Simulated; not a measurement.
Density-of-states calculation of PrNi2 (part 1 of 2)

The run: density-of-states calculation of PrNi2 (Fd-3m, 6 atoms in the cell). Method and program: DFT with r2SCAN, PAW plane waves, no spin polarisation.

The structure derives from an entry of the Crystallography Open Database. It belongs to a series of runs on one base structure; here: another self-consistent electronic state. Figures and captions count atoms from 1; the log counts them from 0 in places.

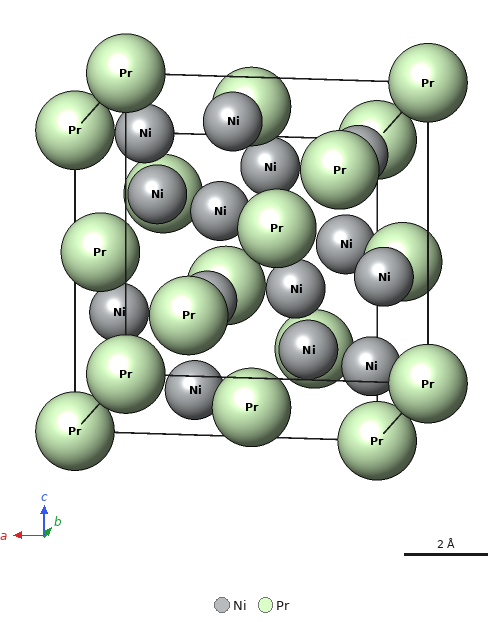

Fig. 1: The structure as given in the input (spheres-only view of the cell 4 times as large as that of the calculation, set on its symmetry axes, seen at an oblique angle).

Key numbers:

- outcome: converged
- space group (tolerance 0.01 Å): Fd-3m (227)
- electrons treated: 98
- free energy: −37277.5750 eV
- Fermi energy: 16.109 eV
- pressure: −12.78 GPa
- electronic character: metal
- largest force (length of the vector): under 0.001 eV/Å
- hardware: 1 thread of AMD EPYC (Zen 3), 192 GiB of memory available, shared host
- wall time: 48 s
- peak memory: 0.76 GiB

Remarks:

The f shell of Pr is treated without spin polarisation, U or localised f states, so volume, moduli and energies can differ much from those of the real material. This electronic state lies 438 meV per atom above the lowest one found. The cell is under a tension of 12.8 GPa at this level, so it is not at its equilibrium volume.

Input:
```yaml
crystal:
  lattice:
    - [0.0, 3.69330414, 3.69330414]
    - [3.69330414, 0.0, 3.69330414]
    - [3.69330414, 3.69330414, 0.0]
  atoms:
    - { symbol: Ni, position: [0.625, 0.625, 0.625] }
    - { symbol: Ni, position: [0.125, 0.625, 0.625] }
    - { symbol: Ni, position: [0.625, 0.625, 0.125] }
    - { symbol: Ni, position: [0.625, 0.125, 0.625] }
    - { symbol: Pr, position: [0.0, 0.0, 0.0] }
    - { symbol: Pr, position: [0.25, 0.25, 0.25] }
kpoints:
  mp_grid: { grid: [6, 6, 6], shift: [0, 0, 0] }
magnetization:
  spin_polarized: false
scf:
  occupations: { method: fermi_dirac, width: 0.044 }
  lower_state_search: "off"
  max_iter: 200
hamiltonian:
  pseudopotentials: { kind: paw }
  xc: r2scan
basis:
  ecutwfc: 500
  fft_grid_basis: typed
output:
  forces: true
  stress: true
  eigenvalues: true
  bader: true
  populations: true
  elf: true
  write_potential: true
  volumetric_format: npy
  dos:
    e_range: [-12, 8]
    de: 0.05
    projected: { site_lists: { Ni: [Ni], Pr: [Pr] } }
checkpoint:
  read: saved_state
```

Launched with:
```bash
dft run input.yaml --threads 1 --pin off --max-ram 2560MiB --backend cpu --events-out ev --progress --plain --runs-dir out
```

Output:
```
Pr: projections on atomic orbitals take those of the free atom [Kr 4d10] 4f3 5s2 5p6 5d0 6s2, of charge +0.00 (hamiltonian.pseudopotentials.projection_atoms); the dataset's partial waves leave at most 1.4e-3 of an orbital's norm unspanned inside its sphere
band count auto-derived: 66, from the close of a first SCF at 59 (N_el = 98.0; filled up to band 49; 59 by the electrons, moments and atoms)
Engine: dft, x86_64-unknown-linux-gnu
Pseudopotentials: kind: paw
Pseudopotential: Ni, paw, valence charge 18, recommended cutoff 500 eV (meta_gga), Ni.paw
Pseudopotential: Pr, paw, valence charge 13, recommended cutoff 500 eV (meta_gga), Pr.paw
Functional definition: r2SCAN
  parameter k0 = 0.174
  parameter k1 = 0.065
  parameter a1 = 4.9479
  exchange = r2scan_x(k0 = k0, k1 = k1, a1 = a1)
  correlation = r2scan_c
Crystal: 6 atoms, lattice volume = 100.757 Å³
Basis set: ecut = 500 eV, 2637 PW (Γ), exchange–correlation on 160×160×160 points (64 copies of the dense FFT grid, shifted against one another)
Bands: 59, of which v1, the nominal top of the filled ones, is band 49 counted from 1 (48 counted from 0)
Symmetry: 48 space group operations
Space group: Fd-3m (ITA 227), of the structure as read, at distance tolerance 4.7e-5 Å
k-points: 16 of 216
Non-local potential: Ni, projectors of the file, l = 0: 3, l = 1: 2, l = 2: 3, l = 3: 1
Non-local potential: Pr, projectors of the file, l = 0: 3, l = 1: 2, l = 2: 2, l = 3: 3
PAW form: soft (Blöchl's): semilocal exchange-correlation on the pseudo side does not see the compensation charge
PAW frozen core: Ni, regenerated for the run's functional (the file was generated under x = pbe(κ = 0.804, μ = 0.2195149727645171), c = pbe(β = 0.06672455060314922))
PAW frozen core: Pr, regenerated for the run's functional (the file was generated under x = pbe(κ = 0.804, μ = 0.2195149727645171), c = pbe(β = 0.06672455060314922))
PAW one-centre angular grid: Ni, 590 points (default); XC on 160 Gauss nodes
PAW one-centre angular grid: Pr, 2702 points (default); XC on 160 Gauss nodes
Initial density: read from a saved state, or passed on in memory by an earlier SCF of this step, an earlier step, the calling program or the single point that the run made first
Initial wavefunctions: pseudopotential atomic-orbital guess
Functional: x = r2scan, c = r2scan; τ floored in thin density (d = 2e-4 eV/Å³)
iter 1 solved again at ethr=6.68e-5 eV; its pass at ethr=3.10e-3 eV (dr2=6.55e-2 eV) is discarded
SCF iter   1: F=-37277.512408 eV  HF=-37277.617298 eV  |F-HF|=1.05e-1  |Δ(HF+E_count)|=         —  Δρ=1.26e-2  dr2=5.87e-2  dr2_τ=5.19e-1  ethr=6.68e-5  ⟨swp⟩=1.9  Hψ=4942  notcnv=0
preconditioner: auto → Kerker (q_TF=auto, 2.716 Å⁻¹)  [metal: Δε(μ)=0.008 eV  Ē_g=5.591 eV  σ=0.044 eV  W_gap=0.04  n_scr=26 (ndim 8)  ℏωp=29.1 eV  f_vac=0.000  D(μ)=25.00/eV (n_scr^D=530)]
SCF iter   2: F=-37276.672495 eV  HF=-37277.585823 eV  |F-HF|=9.13e-1  |Δ(HF+E_count)|=   3.15e-2  Δρ=3.23e-2  dr2=9.62e-1  dr2_τ=6.55e-3  ethr=5.99e-5  ⟨swp⟩=4.1  Hψ=2113  notcnv=0  recentre
SCF iter   3: F=-37277.519222 eV  HF=-37277.518329 eV  |F-HF|=8.93e-4  |Δ(HF+E_count)|=   6.75e-2  Δρ=1.03e-2  dr2=5.93e-2  dr2_τ=6.16e-3  ethr=5.99e-5  ⟨swp⟩=2.0  Hψ=1692  notcnv=0
SCF iter   4: F=-37277.569411 eV  HF=-37277.532820 eV  |F-HF|=3.66e-2  |Δ(HF+E_count)|=   1.45e-2  Δρ=7.35e-3  dr2=7.94e-3  dr2_τ=4.33e-3  ethr=5.99e-5  ⟨swp⟩=2.4  Hψ=1146  notcnv=0
SCF iter   5: F=-37277.573146 eV  HF=-37277.550077 eV  |F-HF|=2.31e-2  |Δ(HF+E_count)|=   1.73e-2  Δρ=5.27e-3  dr2=2.41e-3  dr2_τ=2.55e-3  ethr=8.10e-6  ⟨swp⟩=2.5  Hψ=1559  notcnv=0
SCF iter   6: F=-37277.570094 eV  HF=-37277.573706 eV  |F-HF|=3.61e-3  |Δ(HF+E_count)|=   2.36e-2  Δρ=3.39e-3  dr2=6.99e-3  dr2_τ=2.21e-4  ethr=2.46e-6  ⟨swp⟩=2.0  Hψ=1949  notcnv=0  recentre
SCF iter   7: F=-37277.572912 eV  HF=-37277.573488 eV  |F-HF|=5.76e-4  |Δ(HF+E_count)|=   2.18e-4  Δρ=2.32e-3  dr2=2.81e-3  dr2_τ=1.88e-4  ethr=2.46e-6  ⟨swp⟩=1.7  Hψ=1040  notcnv=0
SCF iter   8: F=-37277.573785 eV  HF=-37277.574941 eV  |F-HF|=1.16e-3  |Δ(HF+E_count)|=   1.45e-3  Δρ=1.57e-3  dr2=1.70e-3  dr2_τ=2.57e-5  ethr=2.46e-6  ⟨swp⟩=1.0  Hψ=1008  notcnv=0
SCF iter   9: F=-37277.574612 eV  HF=-37277.575009 eV  |F-HF|=3.97e-4  |Δ(HF+E_count)|=   6.76e-5  Δρ=8.31e-4  dr2=5.15e-4  dr2_τ=2.83e-6  ethr=1.73e-6  ⟨swp⟩=1.4  Hψ=1025  notcnv=0
SCF iter  10: F=-37277.574927 eV  HF=-37277.574981 eV  |F-HF|=5.50e-5  |Δ(HF+E_count)|=   2.76e-5  Δρ=3.09e-4  dr2=6.90e-5  dr2_τ=3.99e-7  ethr=5.26e-7  ⟨swp⟩=2.2  Hψ=1188  notcnv=0
SCF iter  11: F=-37277.574957 eV  HF=-37277.574958 eV  |F-HF|=7.88e-8  |Δ(HF+E_count)|=   2.40e-5  Δρ=1.10e-5  dr2=1.40e-7  dr2_τ=1.50e-9  ethr=7.04e-8  ⟨swp⟩=2.0  Hψ=1295  notcnv=0
SCF iter  12: F=-37277.574958 eV  HF=-37277.574958 eV  |F-HF|=1.88e-8  |Δ(HF+E_count)|=   6.48e-8  Δρ=6.32e-6  dr2=3.14e-8  dr2_τ=6.89e-10  ethr=1.02e-10  ⟨swp⟩=5.8  Hψ=3895  notcnv=0
SCF 1, on 59 bands, converged in 12 iterations: F = -37277.574958 eV; the run's SCF on all bands comes behind
  greatest PAW one-centre occupation: 1.001 electrons in one spin orbital (limit 2), on the Ni atom at site 3 (counted from 0), in its partial waves of l = 1
The result of the SCF on 59 bands, without a stress, told ahead of the SCF on all bands, whose result is the run's:
SCF converged after 12 iterations
Free energy (F): -37277.574958 eV
Harris-Foulkes:  -37277.574958 eV  (|F-HF|=1.88e-8)
Internal energy: -37277.425049 eV  (E = F + TS)
E sigma→0 (E₀):  -37277.500003 eV
Entropy (-TS):   -0.149908 eV (-24.985 meV/atom)
Fermi energy:    16.109230 eV
--- Per-component energies (eV) ---
  E_band       = -1320.561277
  E_kinetic    = 1825.381520
  E_local      = -17976.401637  (includes V_loc(G=0)·N_el)
  E_nonlocal   = 2673.632551
  E_hartree    = 7670.174981
  E_xc         = -752.780949
  E_vxc        = -1021.242200  (∫ρ·V_xc dr)
  E_paw        = -17899.374520  (= ΣΔE_a)
  E_vpaw       = -2226.081537  (= ΣTr[D̂ρ^β])
  E_aug_tail   = 0.000938  (compensation charges beyond the density's cutoff)
  E_vtau       = 63.826709  (kinetic-family band-sum trace: ∫τ·v_τ [+ j·A + Jᵃ·Aᵃ] dr)
  E_ewald      = -12817.070285
  E_core_change = -0.987649  (= ΣΔE_core)
  E_smearing   = -0.149908  (= −TS)
  E_closure    = -0.000000  (closes the sum)
  Σ components = -37277.574958   (vs F -37277.574958, Δ=0.00e0)
--- Forces (eV/Å), atoms counted from 1 ---
  atom   1  Ni     0.00000000    -0.00000000    -0.00000000
  atom   2  Ni     0.00000000    -0.00000000     0.00000000
  atom   3  Ni     0.00000000    -0.00000000    -0.00000000
  atom   4  Ni     0.00000000    -0.00000000    -0.00000000
  atom   5  Pr     0.00000000    -0.00000000     0.00000000
  atom   6  Pr     0.00000000    -0.00000000    -0.00000000
  max |Σ_I F_I| component: 2.78e-17 eV/Å
--- Band table (eV; the first three rows and the last of 16) ---
  k-point 0: bands = ["-90.5955", "-90.5835", "-90.5835", "-90.5835", "-49.5778", "-49.5281", "-49.5281", "-49.5281", "-49.5132", "-49.5132", "-49.4748", "-49.4748", "-49.4748", "-49.4619", "-49.4619", "-49.4619", "-21.1138", "-20.6248", "-3.0775", "-3.0775", "-3.0775", "-2.1535", "-2.1535", "-2.1535", "9.2324", "12.6073", "12.6073", "12.6073", "12.7907", "13.6517", "13.6517", "13.8706", "13.8706", "13.8706", "14.6936", "14.6936", "14.8259", "14.8259", "14.8259", "14.8520", "14.8520", "14.8520", "14.9200", "14.9200", "15.8370", "15.8370", "15.8370", "15.9012", "15.9385", "16.1981", "16.1981", "16.1981", "16.3779", "16.3779", "16.3779", "16.5581", "16.5581", "16.5581", "16.7129"]
  k-point 1: bands = ["-90.5949", "-90.5841", "-90.5835", "-90.5835", "-49.5731", "-49.5266", "-49.5261", "-49.5261", "-49.5120", "-49.5120", "-49.4772", "-49.4772", "-49.4748", "-49.4681", "-49.4627", "-49.4627", "-21.0901", "-20.6498", "-3.1111", "-3.1111", "-3.0890", "-2.1534", "-2.1143", "-2.1143", "9.5606", "12.5864", "12.5864", "12.6555", "12.9054", "13.6732", "13.6732", "13.7022", "13.7543", "13.7543", "14.5570", "14.5570", "14.7009", "14.7693", "14.7693", "14.8265", "14.8886", "14.8886", "15.1623", "15.1623", "15.3177", "15.6870", "15.6870", "15.7854", "15.8370", "16.0856", "16.3385", "16.3385", "16.4121", "16.4121", "16.4595", "16.5823", "16.5823", "16.5884", "16.5964"]
  k-point 2: bands = ["-90.5934", "-90.5855", "-90.5835", "-90.5835", "-49.5632", "-49.5227", "-49.5227", "-49.5202", "-49.5066", "-49.5066", "-49.4849", "-49.4849", "-49.4845", "-49.4748", "-49.4639", "-49.4639", "-21.0323", "-20.7103", "-3.1710", "-3.1710", "-3.1337", "-2.1238", "-2.0436", "-2.0436", "10.3719", "12.4872", "12.5929", "12.5929", "13.2870", "13.3309", "13.6781", "13.6781", "13.7902", "13.7902", "14.1937", "14.3514", "14.3514", "14.3827", "14.4920", "14.4920", "14.7780", "14.8642", "14.8642", "15.0901", "15.0901", "15.7346", "15.8368", "15.9008", "15.9008", "16.0459", "16.3493", "16.4743", "16.4743", "16.4909", "16.5355", "16.5355", "16.6580", "16.6580", "16.6763"]
  k-point 15: bands = ["-90.5895", "-90.5895", "-90.5835", "-90.5835", "-49.5361", "-49.5361", "-49.5114", "-49.5114", "-49.4991", "-49.4991", "-49.4977", "-49.4977", "-49.4849", "-49.4849", "-49.4701", "-49.4701", "-20.8728", "-20.8728", "-3.3500", "-3.3500", "-2.6271", "-2.6271", "-1.8587", "-1.8587", "11.4846", "11.4846", "13.2848", "13.2848", "13.3895", "13.3895", "13.5717", "13.5717", "13.8374", "13.8374", "13.9255", "13.9255", "14.0994", "14.0994", "14.2560", "14.2560", "14.6279", "14.6279", "14.8423", "14.8423", "15.1384", "15.1384", "16.0701", "16.0701", "16.1293", "16.1293", "16.2123", "16.2123", "16.4189", "16.4189", "16.5825", "16.5825", "16.6773", "16.6773", "16.8339"]
Bands: 66, of which v1, the nominal top of the filled ones, is band 49 counted from 1 (48 counted from 0)
Initial density: handed on by an earlier stage of this run
iter 1 solved again at ethr=4.26e-7 eV; its pass at ethr=3.10e-3 eV (dr2=4.18e-4 eV) is discarded
SCF iter   1: F=-37277.574960 eV  HF=-37277.574960 eV  |F-HF|=1.83e-8  |Δ(HF+E_count)|=         —  Δρ=6.80e-6  dr2=3.12e-8  dr2_τ=5.54e-10  ethr=4.26e-7  ⟨swp⟩=3.1  Hψ=6248  notcnv=0
eigensolver tolerance schedule: the retry pair's looser diagonalisation over-reported the residual by 13377.36 of it (diagonalisation noise at an unbounded share of the residual, at the tolerance the schedule requests for it); recorded, not acted on — ethr = c·dr2/N_el stays at c = 1.0e-1
preconditioner: auto → Kerker (q_TF=auto, 2.716 Å⁻¹)  [metal: Δε(μ)=0.011 eV  Ē_g=5.971 eV  σ=0.044 eV  W_gap=0.06  n_scr=26 (ndim 8)  ℏωp=29.1 eV  f_vac=0.000  D(μ)=24.78/eV (n_scr^D=530)]
SCF iter   2: F=-37277.574958 eV  HF=-37277.574958 eV  |F-HF|=8.17e-8  |Δ(HF+E_count)|=   2.65e-6  Δρ=1.09e-5  dr2=8.64e-8  dr2_τ=5.62e-10  ethr=3.19e-11  ⟨swp⟩=11.2  Hψ=9118  notcnv=0
SCF iter   3: F=-37277.574957 eV  HF=-37277.574958 eV  |F-HF|=2.65e-7  |Δ(HF+E_count)|=   2.79e-9  Δρ=1.44e-5  dr2=2.65e-7  dr2_τ=1.13e-9  ethr=3.19e-11  ⟨swp⟩=2.0  Hψ=1422  notcnv=0  recentre
SCF iter   4: F=-37277.574958 eV  HF=-37277.574958 eV  |F-HF|=1.31e-8  |Δ(HF+E_count)|=   7.06e-9  Δρ=4.64e-6  dr2=1.71e-8  dr2_τ=1.31e-10  ethr=3.19e-11  ⟨swp⟩=5.8  Hψ=5950  notcnv=0
SCF 2 converged in 4 iterations: F = -37277.574958 eV  dr2 = 1.71e-8
  greatest PAW one-centre occupation: 1.001 electrons in one spin orbital (limit 2), on the Ni atom at site 2 (counted from 0), in its partial waves of l = 1
```
